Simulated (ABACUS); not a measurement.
Ir: band-structure run (part 1 of 2)

Ir (1 atom in the cell), computed with Kohn-Sham DFT of a periodic cell, OLYP, PseudoDojo NC SR 0.4.1 PBE standard, no spin polarisation (ABACUS 3.10.1).

The structure derives from an entry of the Crystallography Open Database.

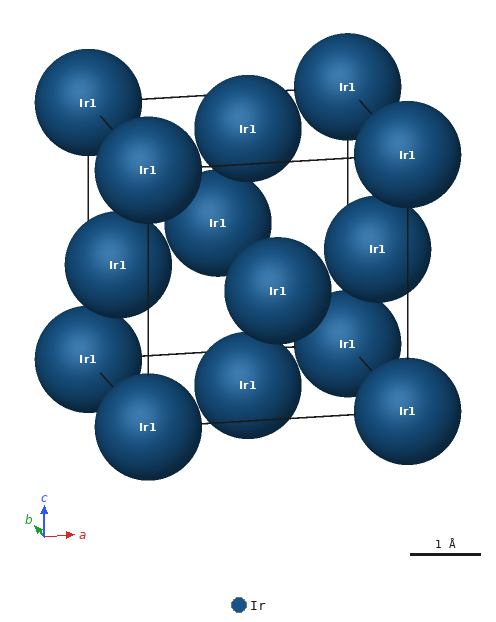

Fig. 1: The structure (spheres-only view of the cell 4 times as large as that of the calculation, set on its symmetry axes, seen slightly off an axis; atoms are numbered from 1 in the order of the input).

## Results in brief

```tsv
quantity	value
outcome	converged
space group (tolerance 0.01 Å)	Fm-3m (225)
electrons treated	17
free energy	−3141.9590 eV
Fermi energy of the self-consistent step	25.993 eV
gap on the k-point mesh	none (metallic)
pressure	2.11 GPa
largest force (length of the vector)	under 0.001 eV/Å
hardware	4 threads of Intel Xeon @ 2.50GHz (Skylake/Cascade Lake), 16 GiB of memory available, shared host
```

## Remarks

Spin–orbit coupling is left out, which matters for Ir.

## Input
```python
"""ABACUS run from a structure file: ASE reads it, the script writes STRU, KPT and INPUT."""
import re
import subprocess
from ase.io import read
from ase.units import Bohr

atoms = read("POSCAR")
atoms = atoms[(-atoms.numbers).argsort(kind="stable")]  # ABACUS lists atoms element by element
pseudo = {'Ir': 'Ir.upf'}
orbital = {}
magmoms = None
kmesh = [10, 10, 10]
params = {
    'suffix': 'Ir',
    'calculation': 'scf',
    'basis_type': 'pw',
    'pseudo_dir': './',
    'symmetry': 1,
    'dft_functional': 'GGA_X_OPTX+GGA_C_LYP',
    'ecutwfc': 68,
    'pseudo_rcut': 10,
    'nspin': 1,
    'nbands': 19,
    'ks_solver': 'dav',
    'smearing_method': 'fd',
    'smearing_sigma': 0.00367493,
    'scf_thr': 1e-08,
    'scf_nmax': 100,
    'mixing_type': 'broyden',
    'mixing_beta': 0.7,
    'cal_force': 1,
    'cal_stress': 1,
    'out_chg': 1,
    'kpar': 4,
}

symbols = atoms.get_chemical_symbols()
elements = list(dict.fromkeys(symbols))
lines = ["ATOMIC_SPECIES"] + [f"{e} {atoms.get_masses()[symbols.index(e)]:.4f} {pseudo[e]}" for e in elements]
if orbital:
    lines += ["", "NUMERICAL_ORBITAL"] + [orbital[e] for e in elements]
lines += ["", "LATTICE_CONSTANT", f"{1 / Bohr:.10f}", "", "LATTICE_VECTORS"]
lines += [" ".join(f"{x:.10f}" for x in v) for v in atoms.cell]
lines += ["", "ATOMIC_POSITIONS", "Direct"]
for e in elements:
    lines += ["", e, "0.0", str(symbols.count(e))]
    for i, p in enumerate(atoms.get_scaled_positions(wrap=False)):
        if symbols[i] == e:
            mag = "" if magmoms is None else " mag " + " ".join(str(x) for x in (magmoms[i] if isinstance(magmoms[i], list) else [magmoms[i]]))
            lines.append(" ".join(f"{x:.10f}" for x in p) + " 1 1 1" + mag)
open("STRU", "w").write("\n".join(lines) + "\n")
open("KPT", "w").write("K_POINTS\n0\nGamma\n%d %d %d 0 0 0\n" % tuple(kmesh))
open("INPUT", "w").write("INPUT_PARAMETERS\n" + "".join(f"{k:<20s}{v}\n" for k, v in params.items()))

done = subprocess.run(['mpirun', '-np', '4', 'abacus'])
if done.returncode:
    raise SystemExit(done.returncode)
log = open("OUT.Ir/running_scf.log").read()
print("final energy (eV):", re.findall(r"FINAL_ETOT_IS (\S+)", log))
```

## File POSCAR
```
Ir
1.0
    0.0000000000      1.9156000000      1.9156000000
    1.9156000000      0.0000000000      1.9156000000
    1.9156000000      1.9156000000      0.0000000000
Ir
1
Direct
    0.0000000000      0.0000000000      0.0000000000
```

## File INPUT
```
INPUT_PARAMETERS
suffix              Ir
calculation         scf
basis_type          pw
pseudo_dir          ./
symmetry            1
dft_functional      GGA_X_OPTX+GGA_C_LYP
ecutwfc             68
pseudo_rcut         10
nspin               1
nbands              19
ks_solver           dav
smearing_method     fd
smearing_sigma      0.00367493
scf_thr             1e-08
scf_nmax            100
mixing_type         broyden
mixing_beta         0.7
cal_force           1
cal_stress          1
out_chg             1
kpar                4
```

## File STRU
```
ATOMIC_SPECIES
Ir 192.2170 Ir.upf

LATTICE_CONSTANT
1.8897261258

LATTICE_VECTORS
0.0000000000 1.9156000000 1.9156000000
1.9156000000 0.0000000000 1.9156000000
1.9156000000 1.9156000000 0.0000000000

ATOMIC_POSITIONS
Direct

Ir
0.0
1
0.0000000000 0.0000000000 -0.0000000000 1 1 1
```

## File KPT
```
K_POINTS
0
Gamma
10 10 10 0 0 0
```

Run as:
```bash
OMP_NUM_THREADS=1 python run_abacus.py > log
```

## What the program printed
```
ABACUS v3.10.1

               Atomic-orbital Based Ab-initio Computation at UStc

 ------------------------------------------------------------------------------------

 READING GENERAL INFORMATION
                           global_out_dir = OUT.Ir/
                           global_in_card = INPUT
                               pseudo_dir = ./
                              orbital_dir =
                                    DSIZE = 4
                                    GSIZE = 1

 READING UNITCELL INFORMATION
                                    ntype = 1
                  lattice constant (Bohr) = 1.88973
              lattice constant (Angstrom) = 1

 READING ATOM TYPE 1
                               atom label = Ir
                      L=0, number of zeta = 1
                      L=1, number of zeta = 1
                      L=2, number of zeta = 1
             number of atom for this type = 1

                        TOTAL ATOM NUMBER = 1
DIRECT COORDINATES
    atom                   x                   y                   z     mag                  vx                  vy                  vz
taud_Ir1            0.0000000000        0.0000000000        0.0000000000  0.0000        0.0000000000        0.0000000000        0.0000000000

                          Volume (Bohr^3) = 94.8727
                             Volume (A^3) = 14.0587

 Lattice vectors: (Cartesian coordinate: in unit of a_0)
                   +0             +1.9156             +1.9156
              +1.9156                  +0             +1.9156
              +1.9156             +1.9156                  +0
 Reciprocal vectors: (Cartesian coordinate: in unit of 2 pi/a_0)
            -0.261015           +0.261015           +0.261015
            +0.261015           -0.261015           +0.261015
            +0.261015           +0.261015           -0.261015
 The esolver type has been set to : ksdft_pw

                PAO radial cut off (Bohr) = 10

 Read in pseudopotential file is Ir.upf
                     pseudopotential type = NC
          exchange-correlation functional = PBE
                 nonlocal core correction = 1
                        valence electrons = 17
                                     lmax = 3
                           number of zeta = 4
                     number of projectors = 8
                           L of projector = 0
                           L of projector = 0
                           L of projector = 1
                           L of projector = 1
                           L of projector = 2
                           L of projector = 2
                           L of projector = 3
                           L of projector = 3
 XC functional updated to : GGA_X_OPTX+GGA_C_LYP
          exchange-correlation functional = GGA_X_OPTX+GGA_C_LYP
     initial pseudo atomic orbital number = 10

 SETUP THE ELECTRONS NUMBER
            electron number of element Ir = 17
      total electron number of element Ir = 17
            AUTOSET number of electrons:  = 17
                           occupied bands = 9
                                   NBANDS = 19
                                   NLOCAL = 9

%%%%%%%%%%%%%%%%%%%%%%%%%%%%%%%%%%%%%%%%%%%%%%%%%%%%%%%%%%%%%%%%%%%%%%%%%%%%%%%%%%%%%%%%%%%%%%%%%%%%%%%%%%
 Warning: the number of valence electrons in pseudopotential > 9 for Ir: [Xe] 4f14 5d7 6s2
 Pseudopotentials with additional electrons can yield (more) accurate outcomes, but may be less efficient.
 If you're confident that your chosen pseudopotential is appropriate, you can safely ignore this warning.
%%%%%%%%%%%%%%%%%%%%%%%%%%%%%%%%%%%%%%%%%%%%%%%%%%%%%%%%%%%%%%%%%%%%%%%%%%%%%%%%%%%%%%%%%%%%%%%%%%%%%%%%%%

 SETUP THE PLANE WAVE BASIS
 energy cutoff for charge/potential (unit:Ry) = 272
            fft grid for charge/potential = [ 27, 27, 27 ]
                        fft grid division = [ 1, 1, 1 ]
        big fft grid for charge/potential = [ 27, 27, 27 ]
                                     nbxx = 19683
                                     nrxx = 19683

 SETUP PLANE WAVES FOR CHARGE/POTENTIAL
                    number of plane waves = 7239
                         number of sticks = 499

 PARALLEL PW FOR CHARGE/POTENTIAL
     PROC   COLUMNS(POT)             PW
        1            499           7239
 --------------- sum -------------------
        1            499           7239
                            number of |g| = 123
                                  max |g| = 24.5263
                                  min |g| = 0

----------- Double Check Mixing Parameters Begin ------------
mixing_type: broyden
mixing_beta: 0.7
mixing_gg0: 1
mixing_gg0_min: 0.1
mixing_ndim: 8
----------- Double Check Mixing Parameters End ------------

 LATTICE VECTORS: (CARTESIAN COORDINATE: IN UNIT OF A0)
                   +0             +1.9156             +1.9156
              +1.9156                  +0             +1.9156
              +1.9156             +1.9156                  +0
                       right hand lattice = 1
                                   NORM_A = 2.70907
                                   NORM_B = 2.70907
                                   NORM_C = 2.70907
                           ALPHA (DEGREE) = 60
                           BETA  (DEGREE) = 60
                           GAMMA (DEGREE) = 60

 The lattice vectors have been changed (STRU_SIMPLE.cif)

(for optimal symmetric configuration:)
                             BRAVAIS TYPE = 3
                     BRAVAIS LATTICE NAME = 03. Cubic F (face-centered)
                                    ibrav = 3
                                    IBRAV = 3
                                  BRAVAIS = FACE CENTERED CUBIC
                       LATTICE CONSTANT A = 3.8312
Original cell was already a primitive cell.
                        ROTATION MATRICES = 48
              PURE POINT GROUP OPERATIONS = 48
                   SPACE GROUP OPERATIONS = 48
                              POINT GROUP = O_h
               POINT GROUP IN SPACE GROUP = O_h

 SETUP K-POINTS
                                    nspin = 1
                   Input type of k points = Monkhorst-Pack(Gamma)
                                   nkstot = 1000
                       right hand lattice = 1
(for reciprocal lattice: )
                             BRAVAIS TYPE = 2
                     BRAVAIS LATTICE NAME = 02. Cubic I (body-centered)
                                    ibrav = 2
                       right hand lattice = 1
(for k-lattice: )
                             BRAVAIS TYPE = 2
                     BRAVAIS LATTICE NAME = 02. Cubic I (body-centered)
                                    ibrav = 2
                       right hand lattice = 1
                        ROTATION MATRICES = 48
                               nkstot_ibz = 47
K-POINTS REDUCTION ACCORDING TO SYMMETRY
     IBZ    DIRECT_X    DIRECT_Y    DIRECT_Z  WEIGHT  ibz2bz
       1  0.00000000  0.00000000  0.00000000  0.0010       0
       2  0.10000000  0.10000000  0.10000000  0.0080       1
       3  0.20000000  0.20000000  0.20000000  0.0080       2
       4  0.30000000  0.30000000  0.30000000  0.0080       3
       5  0.40000000  0.40000000  0.40000000  0.0080       4
       6  0.50000000  0.50000000  0.50000000  0.0040       5
       7  0.10000000  0.10000000  0.00000000  0.0060      11
       8  0.20000000  0.20000000  0.10000000  0.0240      12
       9  0.30000000  0.30000000  0.20000000  0.0240      13
      10  0.40000000  0.40000000  0.30000000  0.0240      14
      11  0.50000000  0.50000000  0.40000000  0.0240      15
      12  0.50000000  0.40000000  0.40000000  0.0240      16
      13  0.40000000  0.30000000  0.30000000  0.0240      17
      14  0.30000000  0.20000000  0.20000000  0.0240      18
      15  0.10000000  0.10000000  0.20000000  0.0120      19
      16  0.20000000  0.20000000  0.00000000  0.0060      22
      17  0.30000000  0.30000000  0.10000000  0.0240      23
      18  0.40000000  0.40000000  0.20000000  0.0240      24
      19  0.50000000  0.50000000  0.30000000  0.0240      25
      20 -0.40000000  0.40000000  0.40000000  0.0240      26
      21  0.50000000  0.30000000  0.30000000  0.0240      27
      22  0.40000000  0.20000000  0.20000000  0.0120      28
      23  0.30000000  0.30000000  0.00000000  0.0060      33
      24  0.40000000  0.40000000  0.10000000  0.0240      34
      25  0.50000000  0.50000000  0.20000000  0.0240      35
      26 -0.30000000  0.40000000  0.40000000  0.0240      36
      27 -0.40000000  0.30000000  0.30000000  0.0120      37
      28  0.40000000  0.40000000  0.00000000  0.0060      44
      29  0.50000000  0.50000000  0.10000000  0.0240      45
      30 -0.20000000  0.40000000  0.40000000  0.0120      46
[... 17 further k points ...]

                               nkstot now = 47
[... K-POINTS DIRECT COORDINATES: 47 rows ...]

           k-point number in this process = 12
       minimum distributed K point number = 11
[... stars of the k points ...]

[... K-POINTS CARTESIAN COORDINATES: 12 rows ...]

[... K-POINTS DIRECT COORDINATES: 12 rows ...]

 SETUP PLANE WAVES FOR WAVE FUNCTIONS
     energy cutoff for wavefunc (unit:Ry) = 68
              fft grid for wave functions = [ 27, 27, 27 ]
                    number of plane waves = 1211
                         number of sticks = 151

 PARALLEL PW FOR WAVE FUNCTIONS
     PROC   COLUMNS(POT)             PW
        1            151           1211
 --------------- sum -------------------
        1            151           1211

 SETUP NONLOCAL PSEUDOPOTENTIALS IN PLANE WAVE BASIS
 Ir non-local projectors:
 projector 1 L=0
 projector 2 L=0
 projector 3 L=1
 projector 4 L=1
 projector 5 L=2
 projector 6 L=2
 projector 7 L=3
 projector 8 L=3
      TOTAL NUMBER OF NONLOCAL PROJECTORS = 32

 Init Non-Local PseudoPotential table :
 Init Non-Local-Pseudopotential done.

                                     npwx = 914
```
